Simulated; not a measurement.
# Two runs on C

System: C (Fmm2, 12 atoms in the cell).
Method of run 1: DFT LDA, scalar-relativistic, plane waves, PAW, no spin polarisation.

The structure derives from an entry of the Crystallography Open Database. Text and figures count atoms from 1; the logs count them from 0 in places.

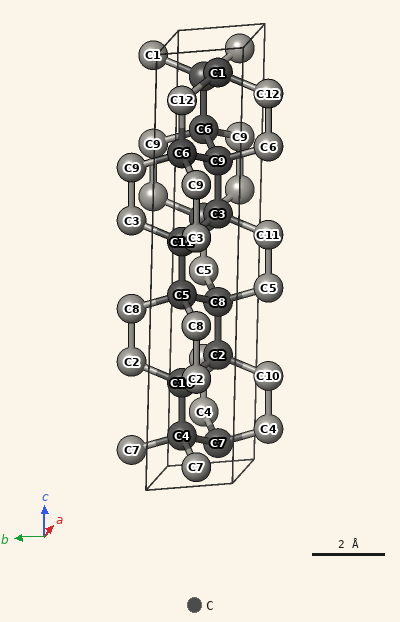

Fig. 1: The input geometry (ball-and-stick view of the cell of the calculation, seen at an oblique angle; neighbours outside the cell are drawn fainter; atoms are numbered from 1 in the order of the input).

**The input, run 1**
```yaml
crystal:
  lattice:
    - [-2.5220988435, 0.0, 0.0]
    - [1.2610494217, -2.1842016693, 0.0]
    - [-1.2610494217, 0.0, 12.3558]
  atoms:
    - { symbol: C, position: [0.1979, 0.3333333333, 0.9375333333] }
    - { symbol: C, position: [0.5312333333, 0.3333333333, 0.2708666667] }
    - { symbol: C, position: [0.3645666667, 0.3333333333, 0.6042] }
    - { symbol: C, position: [0.2812333333, 0.6666666667, 0.1042] }
    - { symbol: C, position: [0.1145666667, 0.6666666667, 0.4375333333] }
    - { symbol: C, position: [-0.0521, 0.6666666667, 0.7708666667] }
    - { symbol: C, position: [0.6354, 0.3333333333, 0.0625333333] }
    - { symbol: C, position: [0.4687333333, 0.3333333333, 0.3958666667] }
    - { symbol: C, position: [0.3020666667, 0.3333333333, 0.7292] }
    - { symbol: C, position: [0.2187333333, 0.6666666667, 0.2292] }
    - { symbol: C, position: [0.0520666667, 0.6666666667, 0.5625333333] }
    - { symbol: C, position: [-0.1146, 0.6666666667, 0.8958666667] }
basis:
  ecutwfc: 420
kpoints:
  mp_grid: { grid: [10, 10, 2] }
hamiltonian:
  xc: lda
scf:
  occupations: { method: gaussian, width: 0.05 }
output:
  forces: true
  stress: true
  eigenvalues: true
```

Command:
```bash
dft run input.yaml --threads 2 --pin off --max-ram 5120MiB --backend cpu --events-out ev --progress --plain --runs-dir out
```

Hardware: 2 threads of Intel Xeon (Granite Rapids), 192 GiB of memory available, shared host.

**Output, shortened to warnings, some set-up lines, iterations and results (run 1)**
```
Warning: crystal.symmetry: narrowed to the stabiliser of the k-point mesh — unitary ops 4 → 2; excluded 2 operations that carry a point of the 10×10×2 mesh (shift [0, 0, 0]) off the mesh (the run samples exactly the mesh kpoints.mp_grid names, as under crystal.symmetry.detect: false, and its converged state has the mesh's symmetry, not the crystal's; ε∞, the Born charges and the force constants …
Basis set: ecut = 420 eV, 1343 PW (Γ)
Symmetry: 2 space group operations
k-points: 62 of 200 (time reversal used)
Initial density: superposition of atomic densities (neutral atoms: chi_scale 0, normalization atom), corrected by the library's trained network
[...]
SCF iter   1: F=—  HF=-2911.199336 eV  |F-HF|=—  |Δ(HF+E_count)|=         —  Δρ=1.22e-2  dr2=8.48e-2  ethr=1.77e-3  ⟨swp⟩=5.9  Hψ=9610  notcnv=0  defer=155
SCF iter   2: F=—  HF=-2911.181938 eV  |F-HF|=—  |Δ(HF+E_count)|=   1.74e-2  Δρ=5.33e-3  dr2=1.26e-2  ethr=1.77e-4  ⟨swp⟩=1.5  Hψ=2835  notcnv=0  defer=250
SCF iter   3: F=—  HF=-2911.178806 eV  |F-HF|=—  |Δ(HF+E_count)|=   3.13e-3  Δρ=8.18e-4  dr2=6.73e-4  ethr=2.63e-5  ⟨swp⟩=1.8  Hψ=2160  notcnv=0  defer=250
SCF iter   4: F=—  HF=-2911.178668 eV  |F-HF|=—  |Δ(HF+E_count)|=   1.38e-4  Δρ=1.54e-4  dr2=6.34e-5  ethr=1.40e-6  ⟨swp⟩=2.4  Hψ=2796  notcnv=0  defer=250
SCF iter   5: F=—  HF=-2911.178659 eV  |F-HF|=—  |Δ(HF+E_count)|=   8.78e-6  Δρ=7.36e-5  dr2=7.51e-6  ethr=1.32e-7  ⟨swp⟩=2.4  Hψ=2888  notcnv=0  defer=295
SCF iter   6: F=-2911.178657 eV  HF=-2911.178657 eV  |F-HF|=7.18e-8  |Δ(HF+E_count)|=   1.75e-6  Δρ=1.37e-5  dr2=9.97e-8  ethr=2.08e-10  ⟨swp⟩=10.6  Hψ=11875  notcnv=0
SCF 1 converged in 6 iterations: F = -2911.178657 eV  dr2 = 9.97e-8
SCF converged after 6 iterations
Free energy (F): -2911.178657 eV
Harris-Foulkes:  -2911.178657 eV  (|F-HF|=7.18e-8)
Internal energy: -2911.176602 eV  (E = F + TS)
E sigma→0 (E₀):  -2911.177629 eV
Entropy (-TS):   -0.002056 eV (-0.171 meV/atom)
Fermi energy:    13.411878 eV
--- Per-component energies (eV) ---
  E_band       = 205.256979
  E_kinetic    = 1104.577851
  E_local      = -733.929460  (includes V_loc(G=0)·N_el)
  E_nonlocal   = 333.038749
  E_hartree    = 155.990068
  E_xc         = -579.352957
  E_vxc        = -721.082575  (∫ρ·V_xc dr)
  E_paw        = -1100.273933  (= ΣΔE_a)
  E_vpaw       = -89.327133  (= ΣTr[D̂ρ^β])
  E_aug_tail   = 0.000126  (compensation charges beyond the density's cutoff)
  E_ewald      = -2091.981035
  E_core_change = 0.753990  (= ΣΔE_core)
  E_smearing   = -0.002056  (= −TS)
  E_closure    = 0.000000  (closes the sum)
  Σ components = -2911.178657   (vs F -2911.178657, Δ=0.00e0)
--- Forces (eV/Å), atoms counted from 1 ---
  atom   1  C      0.00144865     1.00712436    -2.95809535
  atom   2  C      0.00184053    -0.00459858    -0.13308869
  atom   3  C      0.00260847    -0.03708381    -0.07693772
  atom   4  C      0.00037888    -0.59901792     0.14570459
  atom   5  C      0.00221444    -0.00999351    -0.04883860
  atom   6  C      0.00241242    -0.35644534    -0.53666103
  atom   7  C     -0.00144865     1.00712436     2.95809535
  atom   8  C     -0.00260847    -0.03708381     0.07693772
  atom   9  C     -0.00184053    -0.00459858     0.13308869
  atom  10  C     -0.00241242    -0.35644534     0.53666103
  atom  11  C     -0.00221444    -0.00999351     0.04883860
  atom  12  C     -0.00037888    -0.59901792    -0.14570459
  max |Σ_I F_I| component: 2.96e-5 eV/Å
--- Stress (GPa, compression-positive) ---
      -31.152277       0.000000       0.019693
        0.000000     -17.201366      -0.000000
        0.019693      -0.000000      23.503354
  P = ⅓ Tr σ = -8.2834 GPa (-82.834 kbar)
```

The input of run 2 differs as follows (lines with − go, lines with + come):
```diff
-  ecutwfc: 420
+  ecutwfc: "400 eV"
-  mp_grid: { grid: [10, 10, 2] }
+  mp_grid: { grid: [3, 3, 1] }
```

Predict how the results change.

The free energy of run 2 is 142.9 meV per atom higher, the joint effect of these numerical settings. A gap of 0.89 eV opens on the mesh, where run 1 has none. Between meshes this is a matter of sampling: the true gap is no larger than the smaller value. The pressure goes from −8.28 to −6.50 GPa. The largest force goes from 3.125 to 3.043 eV/Å. The number of SCF iterations is the same. The irreducible k-points go from 62 to 4. The plane waves at Γ go from 1343 to 1183.

**Output, shortened to warnings, some set-up lines, iterations and results (run 2)**
```
Warning: basis.ecutwfc = 400 eV is below the records' recommended 420 eV, and the density's cutoff is lower with it unless basis.ecutrho_ratio is high enough to keep the records' density cutoff: compare with a run at a higher cutoff
Warning: crystal.symmetry: narrowed to the stabiliser of the k-point mesh — unitary ops 4 → 2; excluded 2 operations that carry a point of the 3×3×1 mesh (shift [0, 0, 0]) off the mesh (the run samples exactly the mesh kpoints.mp_grid names, as under crystal.symmetry.detect: false, and its converged state has the mesh's symmetry, not the crystal's; ε∞, the Born charges and the force constants of …
Basis set: ecut = 400 eV, 1183 PW (Γ)
Symmetry: 2 space group operations
k-points: 4 of 9 (time reversal used)
Initial density: superposition of atomic densities (neutral atoms: chi_scale 0, normalization atom), corrected by the library's trained network
[...]
SCF iter   1: F=—  HF=-2909.485886 eV  |F-HF|=—  |Δ(HF+E_count)|=         —  Δρ=1.33e-2  dr2=5.73e-2  ethr=1.77e-3  ⟨swp⟩=6.2  Hψ=655  notcnv=0  defer=4
SCF iter   2: F=—  HF=-2909.467143 eV  |F-HF|=—  |Δ(HF+E_count)|=   1.87e-2  Δρ=5.59e-3  dr2=7.38e-3  ethr=1.19e-4  ⟨swp⟩=2.8  Hψ=272  notcnv=0  defer=25
SCF iter   3: F=—  HF=-2909.464632 eV  |F-HF|=—  |Δ(HF+E_count)|=   2.51e-3  Δρ=1.26e-3  dr2=8.51e-4  ethr=1.54e-5  ⟨swp⟩=2.5  Hψ=191  notcnv=0  defer=1
SCF iter   4: F=—  HF=-2909.464380 eV  |F-HF|=—  |Δ(HF+E_count)|=   2.52e-4  Δρ=2.40e-4  dr2=1.90e-5  ethr=1.77e-6  ⟨swp⟩=2.0  Hψ=180  notcnv=0  defer=1
SCF iter   5: F=—  HF=-2909.464373 eV  |F-HF|=—  |Δ(HF+E_count)|=   7.10e-6  Δρ=3.19e-5  dr2=3.73e-7  ethr=3.96e-8  ⟨swp⟩=2.2  Hψ=186  notcnv=0  defer=1
SCF iter   6: F=-2909.464372 eV  HF=-2909.464372 eV  |F-HF|=3.12e-8  |Δ(HF+E_count)|=   7.37e-8  Δρ=6.97e-6  dr2=3.93e-8  ethr=2.08e-10  ⟨swp⟩=7.5  Hψ=507  notcnv=0
SCF 1 converged in 6 iterations: F = -2909.464372 eV  dr2 = 3.93e-8
SCF converged after 6 iterations
Free energy (F): -2909.464372 eV
Harris-Foulkes:  -2909.464372 eV  (|F-HF|=3.12e-8)
Internal energy: -2909.464372 eV  (E = F + TS)
E sigma→0 (E₀):  -2909.464372 eV
Fermi energy:    14.014831 eV
--- Per-component energies (eV) ---
  E_band       = 209.055287
  E_kinetic    = 1112.130346
  E_local      = -739.655995  (includes V_loc(G=0)·N_el)
  E_nonlocal   = 331.226377
  E_hartree    = 158.297533
  E_xc         = -579.003842
  E_vxc        = -720.675984  (∫ρ·V_xc dr)
  E_paw        = -1101.231931  (= ΣΔE_a)
  E_vpaw       = -90.564342  (= ΣTr[D̂ρ^β])
  E_aug_tail   = 0.000185  (compensation charges beyond the density's cutoff)
  E_ewald      = -2091.981035
  E_core_change = 0.753990  (= ΣΔE_core)
  E_smearing   = -0.000000  (= −TS)
  E_closure    = 0.000000  (closes the sum)
  Σ components = -2909.464372   (vs F -2909.464372, Δ=0.00e0)
--- Forces (eV/Å), atoms counted from 1 ---
  atom   1  C      0.04940832     1.06785938    -2.84912804
  atom   2  C      0.02447589    -0.04252810    -0.26335307
  atom   3  C     -0.01626790    -0.06645022    -0.19237701
  atom   4  C     -0.00506616    -0.56288510     0.18571919
  atom   5  C     -0.01118157    -0.00757586    -0.13267794
  atom   6  C      0.03425522    -0.38841038    -0.56581793
  atom   7  C     -0.04940832     1.06785938     2.84912804
  atom   8  C      0.01626790    -0.06645022     0.19237701
  atom   9  C     -0.02447589    -0.04252810     0.26335307
  atom  10  C     -0.03425522    -0.38841038     0.56581793
  atom  11  C      0.01118157    -0.00757586     0.13267794
  atom  12  C      0.00506616    -0.56288510    -0.18571919
  max |Σ_I F_I| component: 1.94e-5 eV/Å
--- Stress (GPa, compression-positive) ---
      -26.416015       0.000000      -0.355916
        0.000000     -11.234645       0.000000
       -0.355916       0.000000      18.157987
  P = ⅓ Tr σ = -6.4976 GPa (-64.976 kbar)
```

**The two runs side by side**

| quantity | run 1 | run 2 |
| --- | --- | --- |
| outcome | converged | converged |
| free energy per atom (eV) | −242.5982 | −242.4554 |
| gap on the mesh (eV) | 0.00 | 0.89 |
| pressure (GPa) | −8.28 | −6.50 |
| largest force (eV/Å) | 3.125 | 3.043 |
| SCF iterations | 6 | 6 |
| irreducible k-points | 62 | 4 |
| plane waves at Γ | 1343 | 1183 |

For run 1: Warnings: the k-point mesh lowers the symmetry that the run can use. For run 2: These settings are looser than, or depart from, a standard set-up, so the numbers are not reference values for this system. Warnings: the cutoff is below the recommended one; the k-point mesh lowers the symmetry that the run can use.

Of two timed runs behind this (inputs of 12 atoms), the shorter took 0.35 s of wall time and the longer 2.9 s, on 2 threads of Intel Xeon 6975P-C (Granite Rapids). Of these: LDA single point, 2.9 s. The machines were shared, so the times are rough. The program was a development build.
